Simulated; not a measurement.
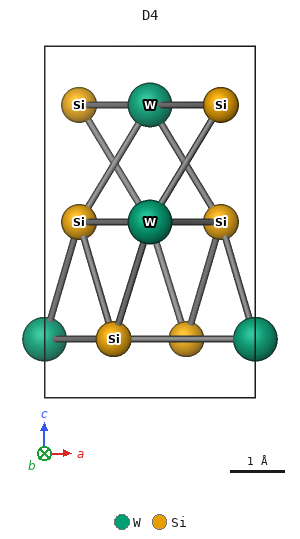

Solid Si2W (set up in P6_222), relaxed (cell and atoms) with several dispersion corrections. The picture shows the result with D4. Style: ball-and-stick. Shown: the cell of the calculation, along the b axis.

Computed with an electronic-structure code: PBEsol, built-in PAW. Set-up: plane-wave cutoff 420 eV; k-point mesh 7 × 7 × 4; occupations fermi-dirac; smearing width 0.05 eV; no spin polarisation; cell and atoms relaxed; force threshold 0.01 eV/Å.

| dispersion correction | volume (Å³/atom) | a (Å) | c (Å) |
| --- | --- | --- | --- |
| D4 | 13.102 | 4.552 | 6.572 |
| none | ? | ? | ? |
| D3(BJ) | 12.930 | 4.530 | 6.548 |
| D3(BJ)-ATM | 13.000 | 4.539 | 6.558 |

Question: One row is withheld. What does the calculation give there?

Answer: With none the volume is the largest of the series, above D4 (13.102). The calculation gives 13.306 Å³/atom (a = 4.577 Å, c = 6.602 Å). In order of volume: D3(BJ) < D3(BJ)-ATM < D4 < none; the spread is 2.9 %.

Whether another phase lies lower wasn't checked.

Cost: 4 timed runs behind this (inputs of 9 atoms) needed 19 to 21 s of wall time each, on 4 threads of Arm Neoverse V1. For example: PBEsol cell relaxation, 19 s; PBEsol+D4 cell relaxation, 20 s; PBEsol+D3(BJ) cell relaxation, 21 s. This isn't a like-for-like benchmark. The hosts were shared with other jobs. The program was a development build.
